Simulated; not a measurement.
# AlNi3: what the fields show

```
CELL_PARAMETERS angstrom
3.52305 0.00000 0.00000
0.00000 3.52305 0.00000
0.00000 0.00000 3.52305
ATOMIC_POSITIONS crystal
Ni 0.50000 0.50000 0.00000
Ni 0.50000 0.00000 0.50000
Ni 0.00000 0.50000 0.50000
Al 0.00000 0.00000 0.00000
```

Space group Pm-3m; a cell that goes back to a database of computed crystals (as listed there, or changed since), not necessarily the ambient phase; computed pressure about 7 GPa in this cell; spin-polarised.

Computed with Kohn-Sham DFT of a periodic cell, PBE, built-in PAW.

In a PAW calculation such maps are meaningful between the atoms, not at the nuclei.

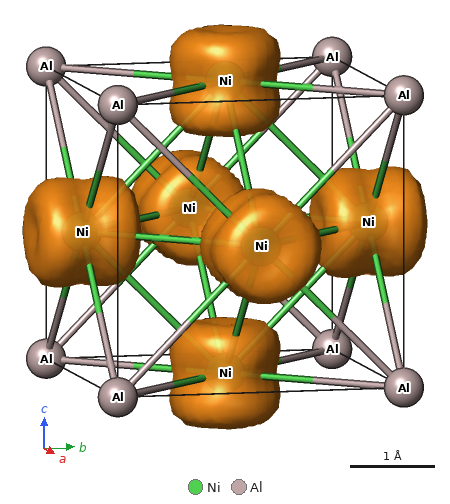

Figure 1. Isosurface of the spin density (up minus down) at +0.04 e/Å³ (orange), seen slightly off an axis. Sticks mark near contacts.

Question: Which atoms carry the moments, and with what signs?

Answer: The largest spin moments sit on Ni: +0.3 μB (×3) in one cell of 4 atoms: parallel moments (a ferromagnetic arrangement) in this solution. The cell of the calculation (4 atoms) carries 0.8 μB of net spin moment.

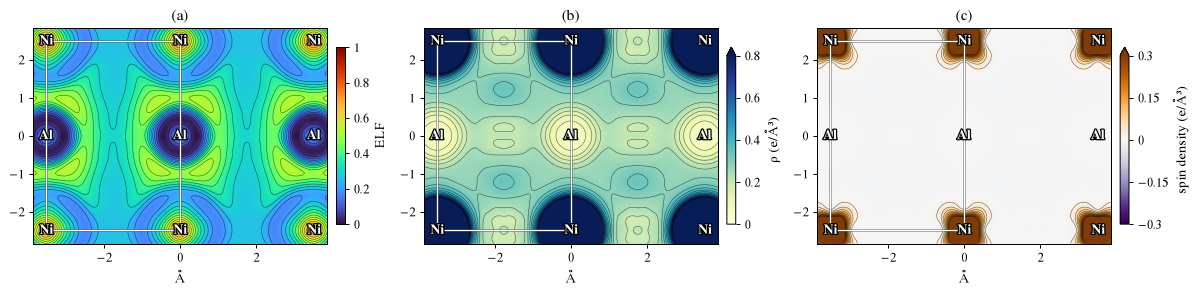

Figure 2. (a) electron localisation function; (b) valence pseudo-density; (c) magnetisation density (up minus down) on the (110) plane of the conventional cell.

Question: Read the bonding off the picture.

Answer: The plane passes through Ni and Al nuclei.
Al–Ni (2.49 Å): the density is about 0.3 e/Å³ at the midpoint; the ELF is about 0.35 at the midpoint.
Between the atoms the lowest density in this plane is 0.17 e/Å³.
The features right at Ni lie inside the PAW spheres, where the map follows smoothed inner orbitals and isn't to be read closely.

Timing: the PBE single point behind this (4 atoms in its input) took 4.1 s of wall time on 2 threads of Intel Xeon 6975P-C (Granite Rapids), with a peak memory of 0.49 GiB. Command: `dft run input.yaml --threads 2 --pin off --max-ram 5632MiB --backend cpu --events-out ev --progress --plain --runs-dir out`. The host was shared, so the time is rough. The program was a development build.
